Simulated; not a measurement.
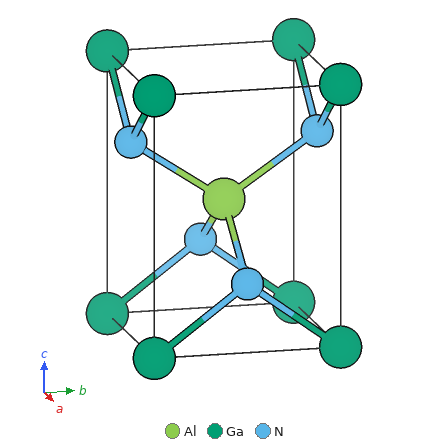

System: AlGaN₂, space group P-4m2 (No. 115). The picture shows the cell.

The given structure:
```yaml
crystal:
  lattice:
    - [3.14088, 0.00000, 0.00000]
    - [0.00000, 3.14088, 0.00000]
    - [0.00000, 0.00000, 4.42384]
  atoms:
    - { symbol: Al, position: [0.50000, 0.50000, 0.50000] }
    - { symbol: Ga, position: [0.00000, 0.00000, 0.00000] }
    - { symbol: N, position: [0.50000, 0.00000, 0.73826] }
    - { symbol: N, position: [0.00000, 0.50000, 0.26174] }
```

Calculation: one atom of a crystal moved along a line, all else fixed, by plane-wave density functional theory with PAW datasets, free energies less that of the undisturbed cell, pressure positive in compression; scalar-relativistic. Level: LDA, no spin polarisation.

- wave cutoff: 420 eV
- k mesh: 8×8×6
- occupations: Gaussian
- smearing width: 0.05 eV
- k shift: (0, 0, 0) (mesh steps)
- start: as given
- moved atom: 2
- direction: (0.7071, 0.7071, 0) (Cartesian unit vector)

The points at displacement −0.45, −0.15, 0.3 and 0.6 follow from computed ones by symmetry.

What does the calculation give for the energy change, force along the direction (sum over moved atoms) and pressure against displacement? The displacement takes the values −0.600, −0.450, −0.300, −0.150, 0.000, 0.075, 0.150, 0.225, 0.300, 0.375, 0.450, 0.525, 0.600 Å.

The energy rises on both sides of the starting structure, which is therefore the lowest of these points. The energy change is 1.86 eV/cell at displacement −0.600 Å and 1.86 eV/cell at 0.600 Å; the lowest computed point is at displacement 0.000 Å (0.00 eV/cell). The force along the direction (sum over moved atoms) falls from 4.96 eV/Å at displacement −0.600 Å to −4.96 eV/Å at 0.600 Å, and changes sign near 0.00 Å. The pressure goes from 11.5 GPa at displacement −0.600 Å to 11.5 GPa at 0.600 Å, not monotonically, with a low of −5.0 GPa at 0.000 Å, and changes sign near −0.30 Å and 0.30 Å. The harmonic force constant k (E = k x²/2 near the start) is 12.6 eV/Å².

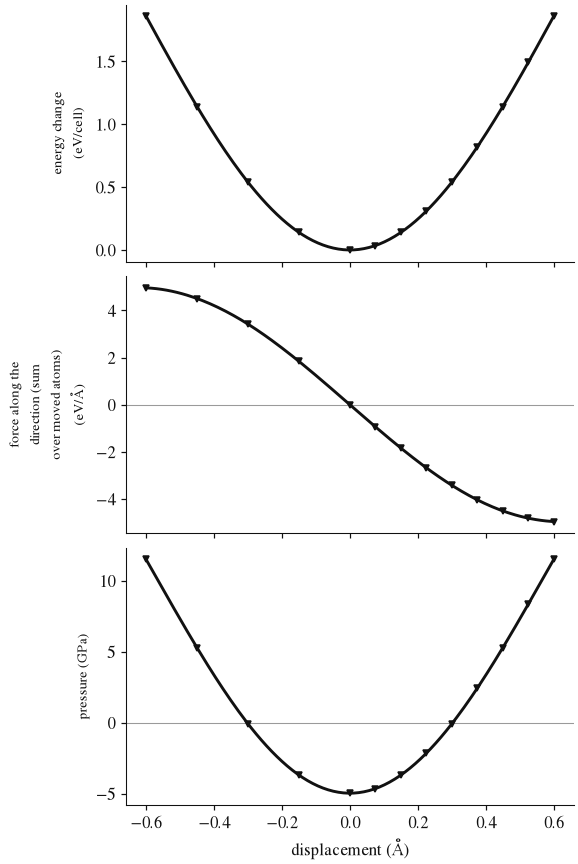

Keep in mind: reference crystal is not relaxed.

Cost: 9 of the runs behind this (LDA single point; inputs of 4 atoms) needed 8.8 to 15 s of wall time each (median 11 s), on 1 to 2 threads of Intel Xeon at 2.5 GHz (Skylake/Cascade Lake). Launch command of the longest: `dft run input.yaml --threads 1 --pin off --max-ram 2560MiB --backend cpu --events-out ev --progress --plain --runs-dir out`. The hosts were shared, so the times are rough. The program was a development build.
